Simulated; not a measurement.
Cell and atoms:

```yaml
crystal:
  lattice:
    - [4.08078, 0.00000, 0.00000]
    - [0.00000, 4.08078, 0.00000]
    - [0.00000, 0.00000, 4.08078]
  atoms:
    - { symbol: Te, position: [0.50000, 0.50000, 0.50000] }
    - { symbol: Pb, position: [0.00000, 0.00000, 0.00000] }
```

Work out the structure from the coordinates.

The solid is TePb. It belongs to space group Pm-3m (No. 221) and has a primitive cubic lattice. Type of structure: caesium chloride (CsCl, B2) type. The cell has 2 atoms, namely 1 Te, 1 Pb. Te sits among eight Pb in a cubic arrangement at 3.53 Å. Each Pb has eight Te in a cubic arrangement at 3.53 Å. The bonds build a three-dimensional framework.

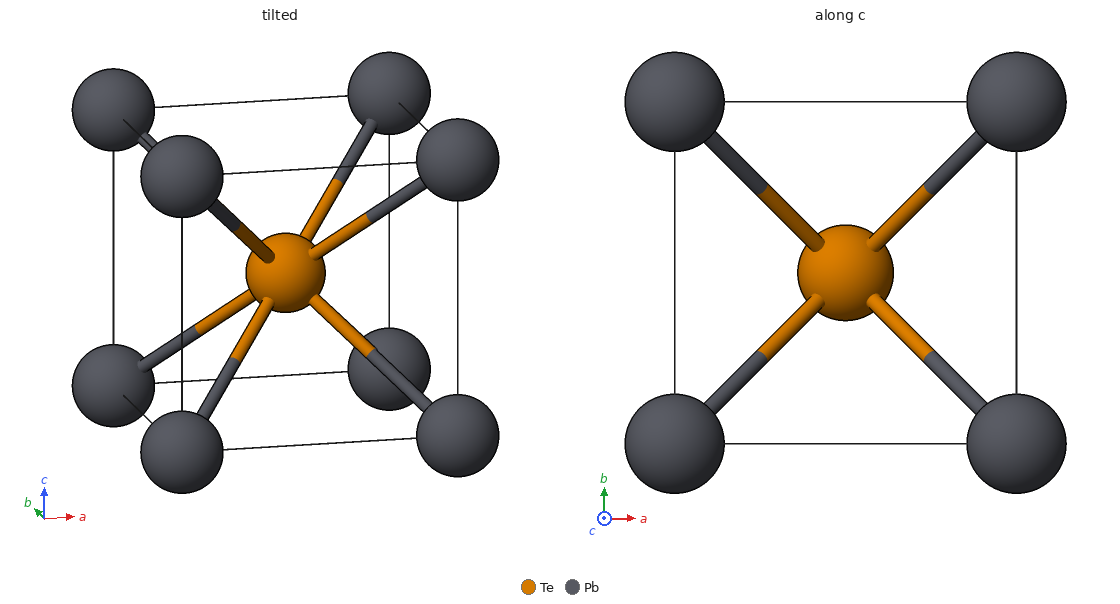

Ball-and-stick drawing of the structure, looking slightly off an axis and along the c axis. The parallelepiped is the conventional unit cell.

The structure was taken from a structure listed in the Materials Project. The cell was then strained or its atoms displaced on purpose. A calculation with the program used it as input.

Run time: the run behind this (2 atoms in its input) took 12 s on one thread of Arm Neoverse V2, with a peak memory of 0.52 GiB. Launch command: `dft run input.yaml --threads 1 --pin off --max-ram 2048MiB --backend cpu --events-out ev --progress --plain --runs-dir out`. The host was shared, so the time is rough. The program was a development build.
